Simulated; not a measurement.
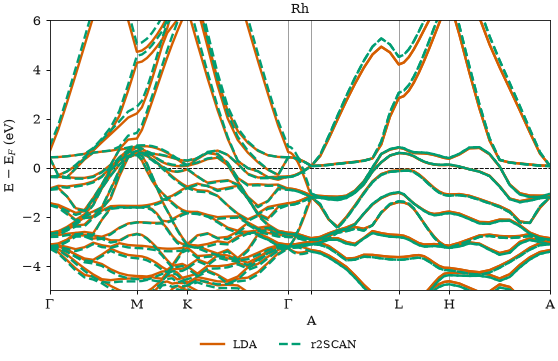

Band structures of Rh, space group P6_3/mmc (No. 194), 4 atoms in the cell (a = 2.692 Å, c = 8.798 Å (hexagonal axes)), by two methods on the same cell. Each is counted from its own Fermi level.

### What changes from one method to the other?

Both give a metal. Levels within 1 eV of the Fermi level in either run differ by 0.03 eV on average and by 0.23 eV at most (at Γ).

Settings. LDA: all-electron LAPW, no spin polarisation, no spin-orbit coupling, 11×11×3 k mesh, Fermi-Dirac smearing of 0.05 eV. r2SCAN: all-electron LAPW, no spin polarisation, no spin-orbit coupling, 11×11×3 k mesh, Fermi-Dirac smearing of 0.05 eV.

The cell is at −1 GPa in r2SCAN and −12 GPa in LDA. This isn't the form of Rh at room conditions, which is fcc.

Time and hardware: of two timed runs behind this (inputs of 4 atoms), the shorter took 23 s of wall time and the longer 26 s, on 2 threads of Intel Xeon Platinum 8488C (Sapphire Rapids). The hosts were shared, so the times are rough. The program was a development build.
